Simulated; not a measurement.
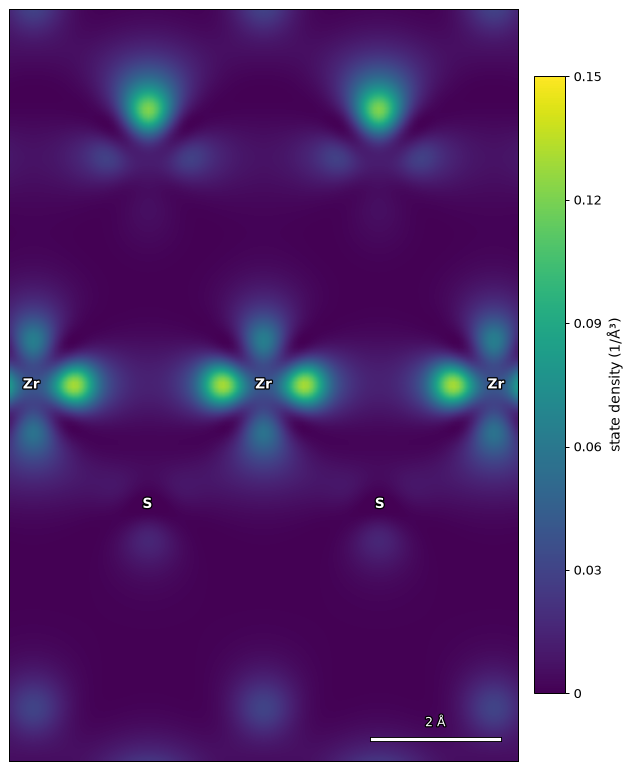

ZrS3. Density of the Kohn–Sham states from +1.1 to +1.8 eV about the valence-band maximum (the bottom of the conduction band), scaled to one electron a cell: a map on the (101) plane of the conventional cell.

Space group P2_1/m; not relaxed (largest force 0.4 eV/Å). The cell comes from a database of computed structures, not from a measurement.

Computed with DFT PBE, scalar-relativistic, plane waves, PAW.

In a PAW calculation such maps are meaningful between the atoms, not at the nuclei.

```
Zr S
1.0
     5.17848    0.00000    0.00000
     0.00000    3.65162    0.00000
    -1.18822    0.00000    9.12082
Zr S
2 6
Cartesian
  0.7002 2.7387 5.9449
  3.2901 0.9129 3.1760
  4.3183 2.7387 1.6044
  -0.3281 0.9129 7.5164
  0.7004 0.9129 4.0789
  3.2899 2.7387 5.0419
  1.7314 0.9129 7.5138
  2.2588 2.7387 1.6070
```

Which atoms and orbitals make up these states?

Projected on a minimal set of atomic orbitals (Löwdin), they are Zr 4d (70 %) and S 3p (25 %). In space (atomic cells sized by Bader volumes) the density divides as S about 55 % and Zr about 45 %. The two measures disagree here: the projection uses a minimal set of atomic orbitals, while the spatial cells share out diffuse density by volume. It nearly vanishes midway along the shortest S–S contact.

Cost of the run: 22 s on 2 threads of AMD EPYC 7R43 64-Core Processor (Zen 3) (shared host), peak memory 0.76 GiB.
